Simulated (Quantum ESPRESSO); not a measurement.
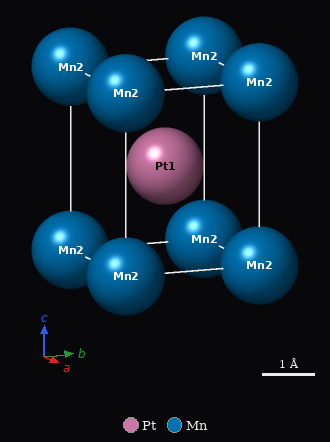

*The input geometry (spheres-only view of the cell of the calculation, seen slightly off an axis; atoms are numbered from 1 in the order of the input). An atom can appear more than once, as a periodic image.*

**Relaxation of cell and atoms of MnPt (part 1 of 2)**

MnPt (P4/mmm, 2 atoms in the cell), computed with Kohn-Sham DFT of a periodic cell, PBEsol, GBRV 1.5 PBEsol, spin-polarised (Quantum ESPRESSO 7.5).

The structure derives from an entry of the Crystallography Open Database.

## Output
```
This program is part of the open-source Quantum ESPRESSO suite
     for quantum simulation of materials; please cite
         "P. Giannozzi et al., J. Phys.:Condens. Matter 21 395502 (2009);
         "P. Giannozzi et al., J. Phys.:Condens. Matter 29 465901 (2017);
         "P. Giannozzi et al., J. Chem. Phys. 152 154105 (2020);
          URL
     in publications or presentations arising from this work. More details at

     Message from routine setup:
     using ibrav=0 with symmetry is DISCOURAGED, use correct ibrav instead

     K-points division:     npool     =       2
     Subspace diagonalization in iterative solution of the eigenvalue problem:
     a serial algorithm will be used

     G-vector sticks info
     --------------------
     sticks:   dense  smooth     PW     G-vecs:    dense   smooth      PW
     Sum         821     421    137                22789     8097    1489

     Using Slab Decomposition

     bravais-lattice index     =            0
     lattice parameter (alat)  =       8.0000  a.u.
     unit-cell volume          =     197.8111 (a.u.)^3
     number of atoms/cell      =            2
     number of atomic types    =            2
     number of electrons       =        31.00
     number of Kohn-Sham states=           26
     kinetic-energy cutoff     =      45.0000  Ry
     charge density cutoff     =     360.0000  Ry
     scf convergence threshold =      4.0E-10
     mixing beta               =       0.3000
     number of iterations used =            8  plain     mixing
     energy convergence thresh.=      1.0E-05
     force convergence thresh. =      4.0E-04
     press convergence thresh. =      3.0E-01
     Exchange-correlation= SLA  PW   PSX  PSC
                           (   1   4  10   8   0   0   0)
     nstep                     =           40

     celldm(1)=   8.000000  celldm(2)=   0.000000  celldm(3)=   0.000000
     celldm(4)=   0.000000  celldm(5)=   0.000000  celldm(6)=   0.000000

     crystal axes: (cart. coord. in units of alat)
               a(1) = (   0.668491   0.000000   0.000000 )
               a(2) = (   0.000000   0.668491   0.000000 )
               a(3) = (   0.000000   0.000000   0.864550 )

     reciprocal axes: (cart. coord. in units 2 pi/alat)
               b(1) = (  1.495907  0.000000  0.000000 )
               b(2) = (  0.000000  1.495907  0.000000 )
               b(3) = (  0.000000  0.000000  1.156671 )

     PseudoPot. # 1 for Pt read from file:
     pt_pbesol_v1.4.uspp.F.UPF
     Pseudo is Ultrasoft + core correction, Zval = 16.0
     Generated by new atomic code, or converted to UPF format
     Using radial grid of  985 points,  6 beta functions with:
                l(1) =   0
                l(2) =   0
                l(3) =   1
                l(4) =   1
                l(5) =   2
                l(6) =   2
     Q(r) pseudized with  8 coefficients,  rinner =    1.300   1.300   1.300
                                                       1.300   1.300

     PseudoPot. # 2 for Mn read from file:
     mn_pbesol_v1.5.uspp.F.UPF
     Pseudo is Ultrasoft + core correction, Zval = 15.0
     Generated by new atomic code, or converted to UPF format
     Using radial grid of  859 points,  6 beta functions with:
                l(1) =   0
                l(2) =   0
                l(3) =   1
                l(4) =   1
                l(5) =   2
                l(6) =   2
     Q(r) pseudized with  8 coefficients,  rinner =    0.950   0.950   0.950
                                                       0.950   0.950

     atomic species   valence    mass     pseudopotential
     Pt               16.00   195.08400     Pt( 1.00)
     Mn               15.00    54.93800     Mn( 1.00)

     Starting magnetic structure
     atomic species   magnetization
     Pt              0.000
     Mn              0.267

     16 Sym. Ops., with inversion, found

   Cartesian axes

     site n.     atom                  positions (alat units)
         1        Pt     tau(   1) = (   0.3342453   0.3342453   0.4322749  )
         2        Mn     tau(   2) = (   0.0000000   0.0000000   0.0000000  )

     number of k points=    12  Fermi-Dirac smearing, width (Ry)=  0.0037
                       cart. coord. in units 2pi/alat
        k(    1) = (   0.0000000   0.0000000   0.0000000), wk =   0.0208333
        k(    2) = (   0.0000000   0.0000000   0.3855572), wk =   0.0416667
        k(    3) = (   0.0000000   0.3739768   0.0000000), wk =   0.0833333
        k(    4) = (   0.0000000   0.3739768   0.3855572), wk =   0.1666667
        k(    5) = (   0.0000000  -0.7479537   0.0000000), wk =   0.0416667
        k(    6) = (   0.0000000  -0.7479537   0.3855572), wk =   0.0833333
        k(    7) = (   0.3739768   0.3739768   0.0000000), wk =   0.0833333
        k(    8) = (   0.3739768   0.3739768   0.3855572), wk =   0.1666667
        k(    9) = (   0.3739768  -0.7479537   0.0000000), wk =   0.0833333
        k(   10) = (   0.3739768  -0.7479537   0.3855572), wk =   0.1666667
        k(   11) = (  -0.7479537  -0.7479537   0.0000000), wk =   0.0208333
        k(   12) = (  -0.7479537  -0.7479537   0.3855572), wk =   0.0416667

     Dense  grid:    22789 G-vectors     FFT dimensions: (  36,  36,  45)

     Smooth grid:     8097 G-vectors     FFT dimensions: (  24,  24,  30)

     Check: negative core charge=   -0.000011
     Generating pointlists ...
     new r_m :   0.2642 (alat units)  2.1138 (a.u.) for type    1
     new r_m :   0.2642 (alat units)  2.1138 (a.u.) for type    2

     Initial potential from superposition of free atoms

     starting charge      29.9999, renormalised to      31.0000

     negative rho (up, down):  9.374E-02 9.393E-02
     Starting wfcs are   25 randomized atomic wfcs +    1 random wfcs

     Self-consistent Calculation

     iteration #  1     ecut=    45.00 Ry     beta= 0.30
     Davidson diagonalization with overlap
     ethr =  1.00E-02,  avg # of iterations =  4.4

     negative rho (up, down):  8.874E-02 8.886E-02

     total energy              =    -421.29009679 Ry
     estimated scf accuracy    <       2.47881093 Ry

     total magnetization       =     2.62 Bohr mag/cell
     absolute magnetization    =     2.91 Bohr mag/cell

     iteration #  2     ecut=    45.00 Ry     beta= 0.30
     Davidson diagonalization with overlap
     ethr =  8.00E-03,  avg # of iterations =  1.8

     negative rho (up, down):  8.882E-02 8.871E-02

     total energy              =    -421.35505847 Ry
     estimated scf accuracy    <       1.24045102 Ry

     total magnetization       =     2.92 Bohr mag/cell
     absolute magnetization    =     3.02 Bohr mag/cell

     iteration #  3     ecut=    45.00 Ry     beta= 0.30
     Davidson diagonalization with overlap
     ethr =  4.00E-03,  avg # of iterations =  1.5

     negative rho (up, down):  8.772E-02 8.734E-02

     total energy              =    -421.53075337 Ry
     estimated scf accuracy    <       1.35326590 Ry

     total magnetization       =     2.77 Bohr mag/cell
     absolute magnetization    =     2.92 Bohr mag/cell

     iteration #  4     ecut=    45.00 Ry     beta= 0.30
     Davidson diagonalization with overlap
     ethr =  4.00E-03,  avg # of iterations =  1.0

     negative rho (up, down):  8.781E-02 8.686E-02

     total energy              =    -421.65316547 Ry
     estimated scf accuracy    <       0.01001180 Ry

     total magnetization       =     3.54 Bohr mag/cell
     absolute magnetization    =     3.64 Bohr mag/cell

     iteration #  5     ecut=    45.00 Ry     beta= 0.30
     Davidson diagonalization with overlap
     ethr =  3.23E-05,  avg # of iterations =  3.1

     negative rho (up, down):  8.762E-02 8.504E-02

     total energy              =    -421.65566475 Ry
     estimated scf accuracy    <       0.00413123 Ry

     total magnetization       =     3.55 Bohr mag/cell
     absolute magnetization    =     3.66 Bohr mag/cell

     iteration #  6     ecut=    45.00 Ry     beta= 0.30
     Davidson diagonalization with overlap
     ethr =  1.33E-05,  avg # of iterations =  1.7

     negative rho (up, down):  8.774E-02 8.502E-02

     total energy              =    -421.65637256 Ry
     estimated scf accuracy    <       0.00044851 Ry

     total magnetization       =     3.64 Bohr mag/cell
     absolute magnetization    =     3.79 Bohr mag/cell

     iteration #  7     ecut=    45.00 Ry     beta= 0.30
     Davidson diagonalization with overlap
     ethr =  1.45E-06,  avg # of iterations =  2.6

     negative rho (up, down):  8.807E-02 8.471E-02

     total energy              =    -421.65650086 Ry
     estimated scf accuracy    <       0.00015863 Ry

     total magnetization       =     3.64 Bohr mag/cell
     absolute magnetization    =     3.79 Bohr mag/cell

     iteration #  8     ecut=    45.00 Ry     beta= 0.30
     Davidson diagonalization with overlap
     ethr =  5.12E-07,  avg # of iterations =  1.8

     negative rho (up, down):  8.808E-02 8.471E-02

     total energy              =    -421.65656366 Ry
     estimated scf accuracy    <       0.00002334 Ry

     total magnetization       =     3.67 Bohr mag/cell
     absolute magnetization    =     3.83 Bohr mag/cell

     iteration #  9     ecut=    45.00 Ry     beta= 0.30
     Davidson diagonalization with overlap
     ethr =  7.53E-08,  avg # of iterations =  1.1

     negative rho (up, down):  8.817E-02 8.465E-02

     total energy              =    -421.65657044 Ry
     estimated scf accuracy    <       0.00000972 Ry

     total magnetization       =     3.67 Bohr mag/cell
     absolute magnetization    =     3.83 Bohr mag/cell

     iteration # 10     ecut=    45.00 Ry     beta= 0.30
     Davidson diagonalization with overlap
     ethr =  3.13E-08,  avg # of iterations =  2.0

     negative rho (up, down):  8.818E-02 8.465E-02

     total energy              =    -421.65657484 Ry
     estimated scf accuracy    <       0.00000345 Ry

     total magnetization       =     3.68 Bohr mag/cell
     absolute magnetization    =     3.85 Bohr mag/cell

[... 104 further cycles ...]
     iteration #  7     ecut=    45.00 Ry     beta= 0.30
     Davidson diagonalization with overlap
     ethr =  8.77E-07,  avg # of iterations =  2.3

     negative rho (up, down):  8.694E-02 8.537E-02

     total energy              =    -421.67067226 Ry
     estimated scf accuracy    <       0.00028800 Ry

     total magnetization       =     2.62 Bohr mag/cell
     absolute magnetization    =     2.76 Bohr mag/cell

     iteration #  8     ecut=    45.00 Ry     beta= 0.30
     Davidson diagonalization with overlap
     ethr =  8.77E-07,  avg # of iterations =  1.1

     negative rho (up, down):  8.694E-02 8.538E-02

     total energy              =    -421.67071260 Ry
     estimated scf accuracy    <       0.00000994 Ry

     total magnetization       =     2.62 Bohr mag/cell
     absolute magnetization    =     2.77 Bohr mag/cell

     iteration #  9     ecut=    45.00 Ry     beta= 0.30
     Davidson diagonalization with overlap
     ethr =  3.21E-08,  avg # of iterations =  1.9

     negative rho (up, down):  8.695E-02 8.540E-02

     total energy              =    -421.67071659 Ry
     estimated scf accuracy    <       0.00000576 Ry

     total magnetization       =     2.62 Bohr mag/cell
     absolute magnetization    =     2.77 Bohr mag/cell

     iteration # 10     ecut=    45.00 Ry     beta= 0.30
     Davidson diagonalization with overlap
     ethr =  1.86E-08,  avg # of iterations =  1.5

     negative rho (up, down):  8.695E-02 8.540E-02

     total energy              =    -421.67071828 Ry
     estimated scf accuracy    <       0.00000052 Ry

     total magnetization       =     2.62 Bohr mag/cell
     absolute magnetization    =     2.77 Bohr mag/cell

     iteration # 11     ecut=    45.00 Ry     beta= 0.30
     Davidson diagonalization with overlap
     ethr =  1.66E-09,  avg # of iterations =  1.7

     negative rho (up, down):  8.695E-02 8.541E-02

     total energy              =    -421.67071844 Ry
     estimated scf accuracy    <       0.00000009 Ry

     total magnetization       =     2.62 Bohr mag/cell
     absolute magnetization    =     2.77 Bohr mag/cell

     iteration # 12     ecut=    45.00 Ry     beta= 0.30
     Davidson diagonalization with overlap
     ethr =  2.83E-10,  avg # of iterations =  1.8

     negative rho (up, down):  8.695E-02 8.541E-02

     total energy              =    -421.67071847 Ry
     estimated scf accuracy    <          6.6E-09 Ry

     total magnetization       =     2.62 Bohr mag/cell
     absolute magnetization    =     2.77 Bohr mag/cell

     iteration # 13     ecut=    45.00 Ry     beta= 0.30
     Davidson diagonalization with overlap
     ethr =  2.14E-11,  avg # of iterations =  2.4

     negative rho (up, down):  8.695E-02 8.541E-02

     total energy              =    -421.67071847 Ry
     estimated scf accuracy    <          2.3E-09 Ry

     total magnetization       =     2.62 Bohr mag/cell
     absolute magnetization    =     2.77 Bohr mag/cell

     iteration # 14     ecut=    45.00 Ry     beta= 0.30
     Davidson diagonalization with overlap
     ethr =  7.40E-12,  avg # of iterations =  1.6

     negative rho (up, down):  8.695E-02 8.541E-02

     total energy              =    -421.67071848 Ry
     estimated scf accuracy    <          8.6E-11 Ry

     total magnetization       =     2.62 Bohr mag/cell
     absolute magnetization    =     2.77 Bohr mag/cell

     iteration # 15     ecut=    45.00 Ry     beta= 0.30
     Davidson diagonalization with overlap
     ethr =  2.77E-13,  avg # of iterations =  2.5

     negative rho (up, down):  8.695E-02 8.541E-02

     total energy              =    -421.67071848 Ry
     estimated scf accuracy    <          2.9E-11 Ry

     total magnetization       =     2.62 Bohr mag/cell
     absolute magnetization    =     2.77 Bohr mag/cell

     iteration # 16     ecut=    45.00 Ry     beta= 0.30
     Davidson diagonalization with overlap
     ethr =  1.00E-13,  avg # of iterations =  2.4

     negative rho (up, down):  8.695E-02 8.541E-02

     Magnetic moment per site  (integrated on atomic sphere of radius R)
     atom   1 (R=0.255)  charge= 13.6274  magn=  0.1086
     atom   2 (R=0.255)  charge= 13.5793  magn=  2.5124

     End of self-consistent calculation

 ------ SPIN UP ------------

          k = 0.0000 0.0000 0.0000 (   935 PWs)   bands (ev):

   -59.0170 -32.2309 -32.1141 -32.1141 -27.9830 -27.7017 -27.7017  11.0671
    14.2549  14.3325  17.9876  17.9876  18.5265  19.7244  19.9037  21.1232
    21.5156  21.5156  22.5811  30.6339  33.8819  33.8819  37.7456  41.4643
    42.2189  42.4557

          k = 0.0000 0.0000 0.3684 (   912 PWs)   bands (ev):
```

The PBEsol cell relaxation behind this (2 atoms in its input) took 42 s of wall time on 2 MPI ranks of AMD EPYC 9R45 (Zen 5). The command was `OMP_NUM_THREADS=1 mpirun -n 2 pw.x -nk 2 -in pw.in > pw.out`. The host was shared with other jobs, which can slow a run.
